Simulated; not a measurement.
The coordinates of a crystal:

```yaml
crystal:
  lattice:
    - [-4.98200, -4.98200, 0.00000]
    - [4.98200, -4.98200, 0.00000]
    - [0.00000, 4.98200, 6.96300]
  atoms:
    - { symbol: In, position: [0.00000, 0.00000, 0.00000] }
    - { symbol: Si, position: [0.47760, 0.49997, 0.99994] }
    - { symbol: Si, position: [0.91008, 0.79235, 0.25839] }
    - { symbol: Si, position: [0.44849, 0.33439, 0.25490] }
    - { symbol: Si, position: [0.85948, 0.24610, 0.49364] }
    - { symbol: Si, position: [0.36586, 0.75360, 0.50633] }
    - { symbol: Si, position: [0.19356, 0.66556, 0.74512] }
    - { symbol: Si, position: [0.65145, 0.20738, 0.74160] }
    - { symbol: O, position: [0.27384, 0.17540, 0.24451] }
    - { symbol: O, position: [0.69790, 0.62952, 0.19563] }
    - { symbol: O, position: [0.93074, 0.01900, 0.43358] }
    - { symbol: O, position: [0.48972, 0.57221, 0.42553] }
    - { symbol: O, position: [0.77948, 0.29830, 0.65709] }
    - { symbol: O, position: [0.36826, 0.75093, 0.69685] }
    - { symbol: O, position: [0.31983, 0.66062, 0.95257] }
    - { symbol: O, position: [0.81192, 0.19805, 0.93511] }
    - { symbol: O, position: [0.06380, 0.42788, 0.57448] }
    - { symbol: O, position: [0.49663, 0.98091, 0.56627] }
    - { symbol: O, position: [0.67119, 0.24856, 0.30309] }
    - { symbol: O, position: [0.12226, 0.70101, 0.34295] }
    - { symbol: O, position: [0.87761, 0.80131, 0.06485] }
    - { symbol: O, position: [0.36746, 0.33927, 0.04744] }
    - { symbol: O, position: [0.50225, 0.37062, 0.80426] }
    - { symbol: O, position: [0.02981, 0.82511, 0.75565] }
```

**Say what kind of structure these coordinates give.**

The material is InSi₇O₁₆. Counting shared atoms by their share gives 1 In, 7 Si, 16 O, or 24 atoms. The polyhedra are InO4 tetrahedra and SiO4 tetrahedra; they share corners. Each In atom has four O in a distorted tetrahedral arrangement at 2.01 to 2.04 Å around it. The Si atoms are each bonded to four O in a distorted tetrahedral arrangement at 1.60 to 1.64 Å. The bonds build a three-dimensional framework.

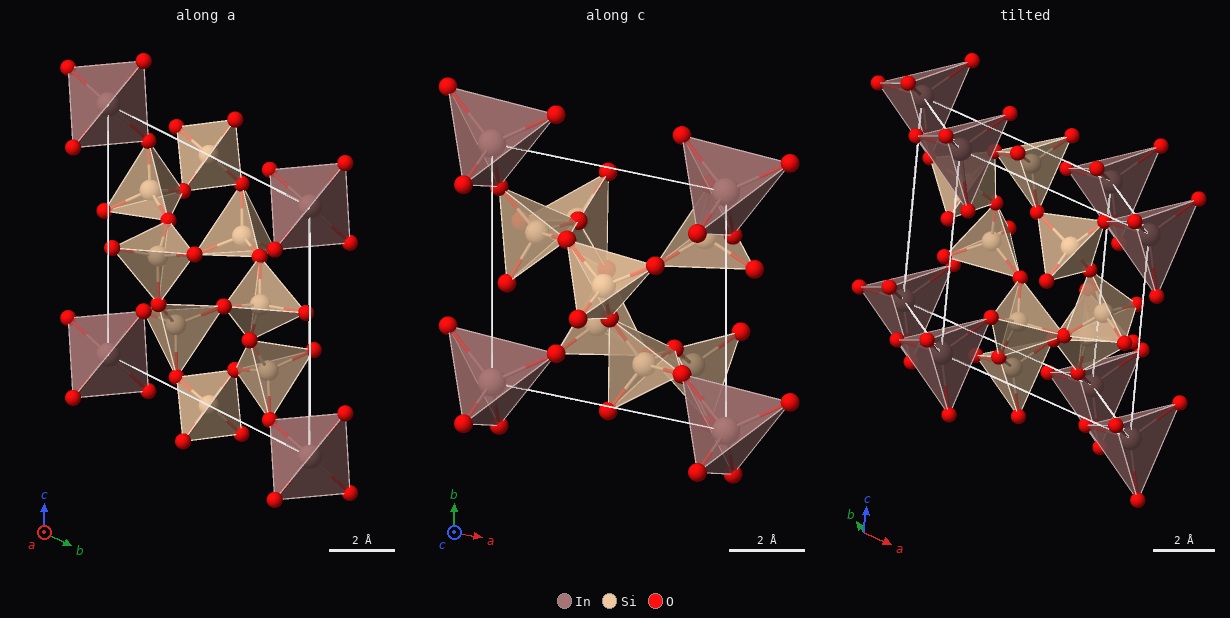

Crystal structure, polyhedral style, seen along the a axis, along the c axis and slightly off an axis. One cell (the run's own, in a reduced setting) is framed, with atoms on its boundary repeated. A few atoms beyond the faces are included. Colours: indium brown, silicon light orange, oxygen red.

Origin of the cell: a measured structure from the Crystallography Open Database, repeated into a supercell with a point defect put in. The atoms were relaxed in a fixed cell with the program, DFT, PBE, plane-wave PAW, scalar-relativistic.

The run behind this (24 atoms in its input) needed 4.9 min of wall time on 4 threads of Arm Neoverse V2, with a peak memory of 1.6 GiB. Command: `dft run input.yaml --threads 4 --pin off --max-ram 8192MiB --backend cpu --events-out ev --progress --plain --runs-dir out`. The host was shared, and the program was a development build.
